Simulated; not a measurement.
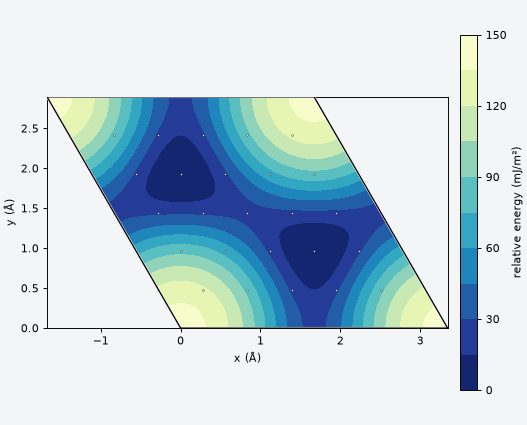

A bilayer of two TaS₂ sheets (1T type), the upper one turned by 180 degrees about the normal (6 atoms in the cell). 
- The upper layer of a bilayer is slid over the lower one; relaxed at each slide: the heights of all atoms; the origin of the map has S4 above S3.
- Places are given modulo a cell vector. The map is drawn in real space over the plane of the slide.
- Grid: 6 × 6 points; 7 points were computed and 29 follow by symmetry.
- All energies are given in mJ/m² relative to the lowest grid point.
- This map comes from DFT PBE+D3(BJ), scalar-relativistic, plane waves, PAW. Settings: cutoff 420 eV, k-mesh 12×12×1, gaussian smearing 0.1 eV, no spin polarisation.

Drawn: filled contours, dots at the grid points, the outline of one cell of the plane. Between grid points the surface is interpolated.

The lowest grid point is at (2/6, 4/6) of the cell vectors; the map holds 2 wells of about this depth. The highest grid point, (0/6, 0/6) of the cell vectors, lies 141 mJ/m² above the lowest. On the interpolated surface the easiest way out of the lowest well to a well of about the same depth near (4/6, 2/6) of the cell vectors passes a barrier of about 26 mJ/m². Facing atoms of the upper layer at the lowest point: S above S of a deeper plane, the Ta behind them above S; at the highest: S above S, the Ta behind them above Ta. The relaxed distance between the facing planes is 2.82 Å at the lowest and 3.29 Å at the highest point.

The upper layer is now not turned; all else is set up alike.

How does the landscape change?

Answer. The lowest place stays at (2/6, 4/6) of the cell vectors. The span from the lowest to the highest grid point grows from 141 to 174 mJ/m². The easiest pass out of the lowest well goes from about 26 to about 60 mJ/m² on the interpolated surfaces. Higher wells of the new map: (4/6, 2/6) of the cell vectors, 50 mJ/m² up (that grid point lay 0 mJ/m² up before). In the new map: facing atoms of the upper layer at the lowest point: S above S of a deeper plane, the Ta behind them above Ta; at the highest: S above S, the Ta behind them above S. The relaxed distance between the facing planes is 2.72 Å at the lowest and 3.29 Å at the highest point.

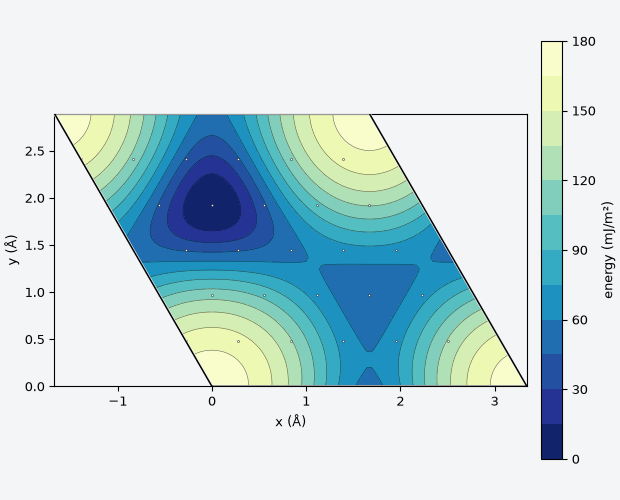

The map after the change, on a colour scale of its own. Drawn: filled contours, dots at the grid points, the outline of one cell of the plane. Between grid points the surface is interpolated.

Time and hardware: of two timed runs behind this (inputs of 6 atoms), the shorter needed 14 min of wall time and the longer 15 min, on one thread of Intel Xeon Platinum 8259CL (Skylake/Cascade Lake) or Intel Xeon Platinum 8488C (Sapphire Rapids). Launch command: `dft run input.yaml --threads 1 --pin off --max-ram 3072MiB --backend cpu --events-out ev --progress --plain --runs-dir out`. The hosts were shared, so the times are rough. The program was a development build.
